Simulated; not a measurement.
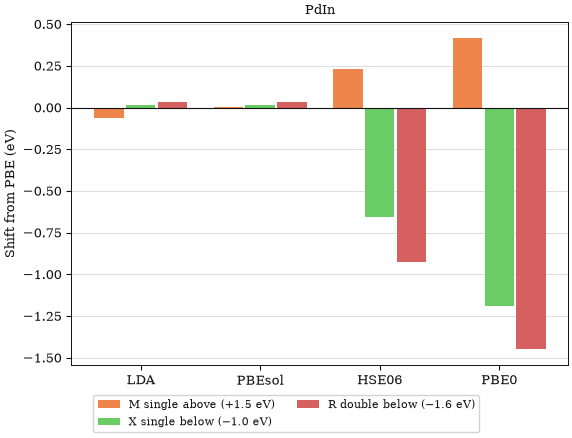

Levels near the Fermi level of CsCl-type PdIn, space group Pm-3m, 2 atoms in the cell (cubic a = 3.272 Å), a metal, by five methods on one cell, as shifts from PBE. Each level is counted from the Fermi level of its run and named by k point, degeneracy (spin aside) and side; the legend gives its PBE energy. The cell is at 4 GPa in PBE.

> Which method departs most from PBE, and how?

PBE0: it moves M single above by +0.42 eV, X single below by −1.19 eV and R double below by −1.45 eV. Exact exchange pushes filled levels down from the Fermi level and so widens the occupied bands.

```csv
method,M single above (eV),X single below (eV),R double below (eV)
LDA,1.48,−1.01,−1.54
PBE,1.54,−1.03,−1.57
PBEsol,1.55,−1.01,−1.54
HSE06,1.77,−1.69,−2.50
PBE0,1.96,−2.22,−3.02
```

Settings. LDA: built-in PAW, 8×8×8 k mesh, 420 eV cutoff, Fermi-Dirac smearing of 0.05 eV. PBE: built-in PAW, 8×8×8 k mesh, 420 eV cutoff, Fermi-Dirac smearing of 0.05 eV. PBEsol: built-in PAW, 8×8×8 k mesh, 420 eV cutoff, Fermi-Dirac smearing of 0.05 eV. HSE06: built-in PAW, 6×6×6 k mesh, 420 eV cutoff, Fermi-Dirac smearing of 0.05 eV. PBE0: built-in PAW, 6×6×6 k mesh, 420 eV cutoff, Fermi-Dirac smearing of 0.05 eV. No run carries moments or holds spin-orbit coupling.

Spin-orbit coupling is left out, which matters for In. The cell comes from a database of computed structures, and whether it is the stable form of this composition wasn't checked. LDA, PBEsol, HSE06 and PBE0: the PAW data sets were made with another functional. HSE06 and PBE0: the k mesh is thin for exact exchange. PBE0: unscreened exact exchange wrongly thins out the states at the Fermi level of a metal. The meshes or smearings differ, which moves the Fermi levels.

Wall times with 2 atoms in the input: PBE single point, 0.85 s on 2 threads; PBEsol single point, 1.4 s on 2 threads; LDA single point, 1.6 s on 2 threads; HSE06 single point, 19 s on one NVIDIA H100 GPU, with 2 threads; PBE0 single point, 33 s on one NVIDIA H100 GPU, with 2 threads. They ran on 2 threads of various AMD EPYC and Intel Xeon processors, plus one NVIDIA H100 GPU for 2 of the runs. This isn't a like-for-like benchmark. The hosts were shared, and the program was a development build.
